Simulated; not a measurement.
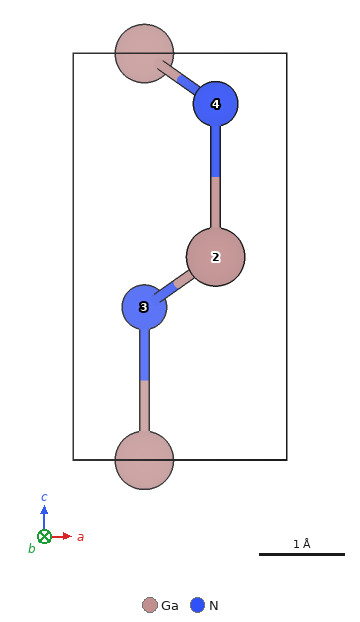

Figure 1. The structure (ball-and-stick view of the cell of the calculation, along the b axis; atoms are numbered from 1 in the order of the input). Near neighbours in the crystal (not all of them lie inside the picture): Ga has 4 N at 1.79 to 1.82 Å; N has 4 Ga at 1.79 to 1.82 Å.

**Single-point calculation of GaN**

System: GaN (4 atoms in the cell).
Method: DFT LDA, scalar-relativistic, plane waves, PAW, no spin polarisation.

The structure derives from an entry of the Crystallography Open Database. Figures and captions count atoms from 1; the log counts them from 0 in places.

**The program's output**
```
Engine: dft, aarch64-unknown-linux-gnu
Pseudopotentials: kind: paw
Pseudopotential: Ga, paw, valence charge 13, recommended cutoff 420 eV (normal), Ga.paw
Pseudopotential: N, paw, valence charge 5, recommended cutoff 420 eV (normal), N.paw
Functional definition: SPW92
  exchange = slater_x
  correlation = pw_c
Crystal: 4 atoms, lattice volume = 35.937 Å³
Basis set: ecut = 520 eV, 989 PW (Γ)
Bands: 22, of which v1, the nominal top of the filled ones, is band 18 counted from 1 (17 counted from 0)
Symmetry: 12 space group operations
Space group: P63mc (ITA 186), of the structure as read, at distance tolerance 3.3e-5 Å
k-points: 76 of 864 (time reversal used)
Non-local potential: Ga, projectors of the file, l = 0: 2, l = 1: 2, l = 2: 3, l = 3: 1
Non-local potential: N, projectors of the file, l = 0: 2, l = 1: 2, l = 2: 1
PAW form: soft (Blöchl's): semilocal exchange-correlation on the pseudo side does not see the compensation charge
PAW frozen core: Ga, regenerated for the run's functional, and the local potential with it (the file was generated under x = pbe(κ = 0.804, μ = 0.2195149727645171), c = pbe(β = 0.06672455060314922))
PAW frozen core: N, regenerated for the run's functional, and the local potential with it (the file was generated under x = pbe(κ = 0.804, μ = 0.2195149727645171), c = pbe(β = 0.06672455060314922))
PAW one-centre angular grid: Ga, 590 points (default); XC on 64 Gauss nodes
PAW one-centre angular grid: N, 110 points (default); XC on 64 Gauss nodes
Initial density: superposition of atomic densities (neutral atoms: chi_scale 0, normalization atom), corrected by the library's trained network
Initial wavefunctions: pseudopotential atomic-orbital guess
Functional: x = slater, c = lda
SCF iter   1: F=—  HF=-8162.811175 eV  |F-HF|=—  |Δ(HF+E_count)|=         —  Δρ=1.40e-2  dr2=5.80e-2  ethr=1.77e-3  ⟨swp⟩=5.2  Hψ=7264  notcnv=0
preconditioner: auto → none  [insulator: Δε(μ)=3.369 eV  Ē_g=18.323 eV  σ=0.050 eV  W_gap=1.00  n_scr=10 (ndim 8)  ℏωp=37.2 eV  f_vac=0.000  D(μ)=0.00/eV (n_scr^D=0)  ε∞_Penn≈5.1]
SCF iter   2: F=—  HF=-8162.792072 eV  |F-HF|=—  |Δ(HF+E_count)|=   1.91e-2  Δρ=3.52e-3  dr2=2.88e-3  ethr=1.61e-4  ⟨swp⟩=2.9  Hψ=3876  notcnv=0
SCF iter   3: F=—  HF=-8162.791108 eV  |F-HF|=—  |Δ(HF+E_count)|=   9.64e-4  Δρ=1.40e-3  dr2=1.96e-4  ethr=8.00e-6  ⟨swp⟩=3.0  Hψ=2948  notcnv=0
SCF iter   4: F=—  HF=-8162.791023 eV  |F-HF|=—  |Δ(HF+E_count)|=   8.50e-5  Δρ=3.11e-4  dr2=1.94e-5  ethr=5.45e-7  ⟨swp⟩=2.1  Hψ=2986  notcnv=0
SCF iter   5: F=—  HF=-8162.791014 eV  |F-HF|=—  |Δ(HF+E_count)|=   8.42e-6  Δρ=4.87e-5  dr2=3.90e-7  ethr=5.39e-8  ⟨swp⟩=2.0  Hψ=3038  notcnv=0
SCF iter   6: F=-8162.791014 eV  HF=-8162.791014 eV  |F-HF|=1.51e-9  |Δ(HF+E_count)|=   5.02e-9  Δρ=1.91e-6  dr2=1.13e-9  ethr=2.78e-10  ⟨swp⟩=8.3  Hψ=11534  notcnv=0
SCF 1 converged in 6 iterations: F = -8162.791014 eV  dr2 = 1.13e-9
  greatest PAW one-centre occupation: 0.996 electrons in one spin orbital (limit 2), on the Ga atom at site 1 (counted from 0), in its partial waves of l = 2
SCF converged after 6 iterations
Free energy (F): -8162.791014 eV
Harris-Foulkes:  -8162.791014 eV  (|F-HF|=1.51e-9)
Internal energy: -8162.791014 eV  (E = F + TS)
E sigma→0 (E₀):  -8162.791014 eV
Fermi energy:    15.249068 eV
--- Per-component energies (eV) ---
  E_band       = 102.321797
  E_kinetic    = 515.961928
  E_local      = -3524.612281  (includes V_loc(G=0)·N_el)
  E_nonlocal   = 958.976818
  E_hartree    = 1654.584832
  E_xc         = -264.035578
  E_vxc        = -279.010227  (∫ρ·V_xc dr)
  E_paw        = -4069.284162  (= ΣΔE_a)
  E_vpaw       = -878.164212  (= ΣTr[D̂ρ^β])
  E_aug_tail   = -0.000007  (compensation charges beyond the density's cutoff)
  E_ewald      = -3437.999612
  E_core_change = 3.617048  (= ΣΔE_core)
  E_smearing   = -0.000000  (= −TS)
  E_closure    = 0.000000  (closes the sum)
  Σ components = -8162.791014   (vs F -8162.791014, Δ=0.00e0)
--- Forces (eV/Å), atoms counted from 1 ---
  atom   1  Ga     0.00000000     0.00000000     0.36610903
  atom   2  Ga     0.00000000    -0.00000000     0.36610903
  atom   3  N      0.00000000    -0.00000000    -0.36611596
  atom   4  N      0.00000000     0.00000000    -0.36611596
  max |Σ_I F_I| component: 1.38e-5 eV/Å
--- Stress (GPa, compression-positive) ---
       68.332920      -0.000000      -0.000000
       -0.000000      68.332920       0.000000
       -0.000000       0.000000      60.115752
  P = ⅓ Tr σ = 65.5939 GPa (655.939 kbar)
--- Band table (eV; the first three rows and the last of 76) ---
  k-point 0: bands = ["-4.7534", "-3.1227", "-0.6365", "-0.6168", "-0.6168", "-0.5008", "-0.5008", "-0.0941", "-0.0941", "0.0871", "0.0871", "1.4310", "4.5189", "12.1786", "12.1786", "13.3722", "13.5176", "13.5176", "16.9801", "19.4128", "23.7848", "24.7275"]
  k-point 1: bands = ["-4.6376", "-3.2029", "-0.6252", "-0.6140", "-0.6140", "-0.5132", "-0.5132", "-0.0774", "-0.0774", "0.0792", "0.0792", "0.8974", "5.3780", "12.2646", "12.2646", "12.6135", "13.4245", "13.4245", "17.5471", "19.4533", "23.5819", "24.6516"]
  k-point 2: bands = ["-4.3156", "-3.4598", "-0.6021", "-0.6021", "-0.5620", "-0.5437", "-0.5437", "-0.0356", "-0.0356", "0.0545", "0.0545", "0.1251", "7.1108", "10.9928", "12.5023", "12.5023", "13.1723", "13.1723", "18.5483", "19.5036", "23.1489", "23.5523"]
  k-point 75: bands = ["-2.7652", "-2.7652", "-0.4089", "-0.4089", "-0.3739", "-0.3739", "-0.0779", "-0.0779", "-0.0258", "-0.0258", "2.1703", "2.1703", "6.0348", "6.0348", "7.8254", "7.8254", "11.4059", "11.4059", "21.0717", "21.0717", "21.1857", "21.1857"]
```

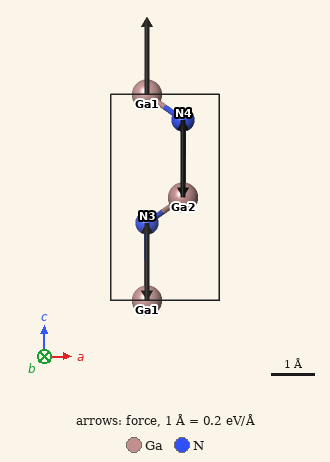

Figure 2. Forces on the atoms as black arrows (ball-and-stick view of the cell of the calculation, along the b axis; atoms are numbered from 1 in the order of the input). The largest act on N3, N4 (0.37 eV/Å); Ga1, Ga2 (0.37 eV/Å). The geometry is not a stationary point of this energy.

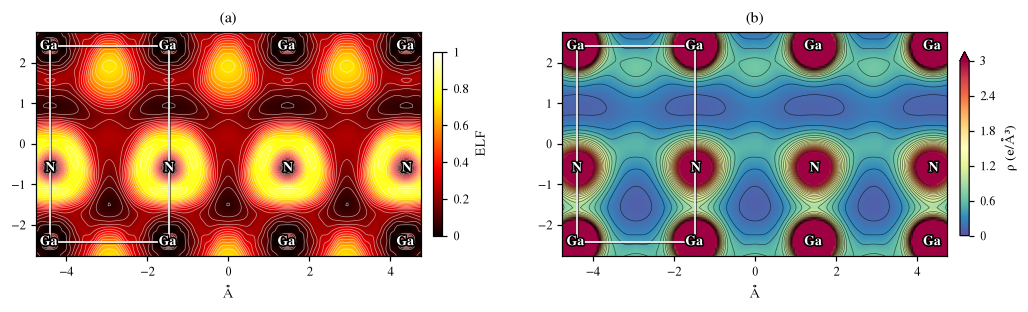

Figure 3. (a) ELF; (b) valence charge density (pseudo) on the (010) plane of the conventional cell. The section cuts through Ga and N sites. Ga–N (1.82 Å): ρ at the midpoint is about 0.96 e/Å³; the ELF is about 0.50 at the midpoint. Away from the nuclei the density in this plane falls to 0.1 e/Å³ at its lowest. The fields are those of the smooth PAW valence density.

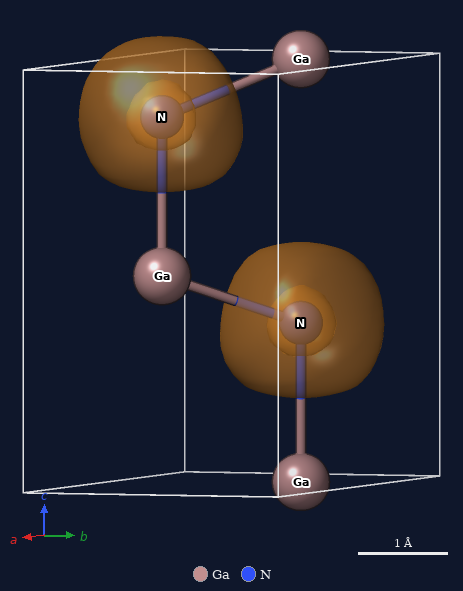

Figure 4. Isosurface of the electron localisation function at 0.6 (orange), seen at an oblique angle. Core shells and regions of very low density are left out. Sticks mark near contacts. The outline is the cell set on symmetry axes. Values along some short contacts: Ga–N (1.79 Å): the ELF is about 0.50 at the midpoint.

This output came from the following input.

**Input**
```yaml
crystal:
  lattice:
    - [2.9311, 0.0, 0.0]
    - [-1.46555, 2.538407061, 0.0]
    - [0.0, 0.0, 4.83]
  atoms:
    - { symbol: Ga, position: [0.3333333333, 0.6666666667, 0.9992962937] }
    - { symbol: Ga, position: [0.6666666667, 0.3333333333, 0.4992962937] }
    - { symbol: "N", position: [0.3333333333, 0.6666666667, 0.3757037063] }
    - { symbol: "N", position: [0.6666666667, 0.3333333333, 0.8757037063] }
basis:
  ecutwfc: 520.0
kpoints:
  mp_grid: { grid: [12, 12, 6] }
hamiltonian:
  xc: lda
  pseudopotentials: { kind: paw }
scf:
  occupations: { method: gaussian, width: 0.05 }
output:
  forces: true
  stress: true
  eigenvalues: true
  write_density: true
  write_potential: true
  elf: true
  volumetric_format: npy
```

Launch command:
```bash
dft run input.yaml --threads 1 --pin off --max-ram 2048MiB --backend cpu --events-out ev --progress --plain --runs-dir out
```

**Summary**

- outcome: converged
- space group (tolerance 0.01 Å): P6₃mc (186)
- electrons treated: 36
- free energy: −8162.7910 eV
- Fermi energy: 15.249 eV
- gap on the k-point mesh: 3.46 eV
- pressure: 65.59 GPa
- largest force (length of the vector): 0.366 eV/Å
- hardware: 1 thread of Arm Neoverse N1, 98 GiB of memory available, shared host
- wall time: 16 s
- peak memory: 0.36 GiB

**Remarks**

The cell is under a pressure of 66 GPa at this level, so it is not at its volume of zero pressure.
